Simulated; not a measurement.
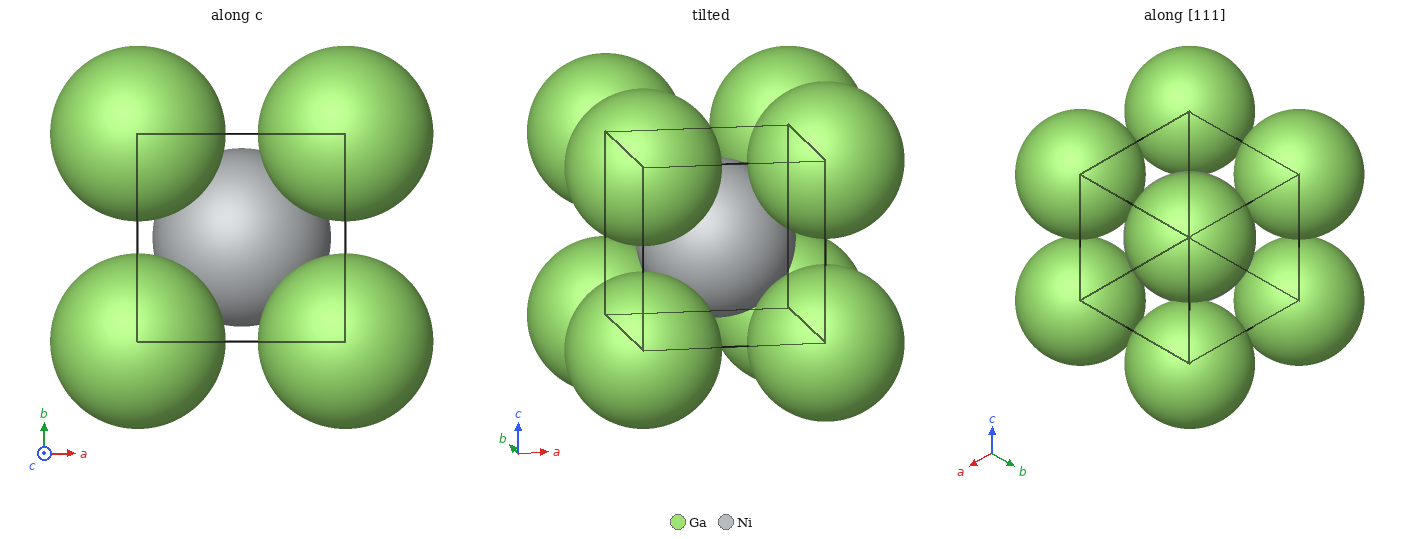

Shown here is a space-filling view of the crystal, taken along the c axis, slightly off an axis and along [111]. One conventional unit cell is framed, with atoms on its boundary repeated.

Cell dimensions are a = 2.89 Å, b = 2.89 Å, c = 2.89 Å, α = 90.00°, β = 90.00°, γ = 90.00°.

Question: What is the formula unit?

Answer: GaNi. The cell holds 1 Ga, 1 Ni, counting shared atoms by their share.

Question: Which space group does it belong to?

Answer: Pm-3m (No. 221), with Ga on 1a and Ni on 1b.

Question: What is the name of this structure type?

Answer: Caesium chloride (CsCl, B2) type.

Starting structure: a structure as deposited in the Crystallography Open Database. Earlier steps of the study may have refined or changed the cell and positions. It was the input of a calculation with the program.

At this level of theory the cell isn't at rest (compressed, at 6 GPa), so its distances can differ from those at equilibrium, the more so the softer the solid.

A run of the PBE single point behind this (2 atoms in its input) took 3.6 s of wall time on one thread of Intel Xeon Platinum 8375C (Ice Lake), with a peak memory of 0.35 GiB. The host was shared, and the program was a development build.
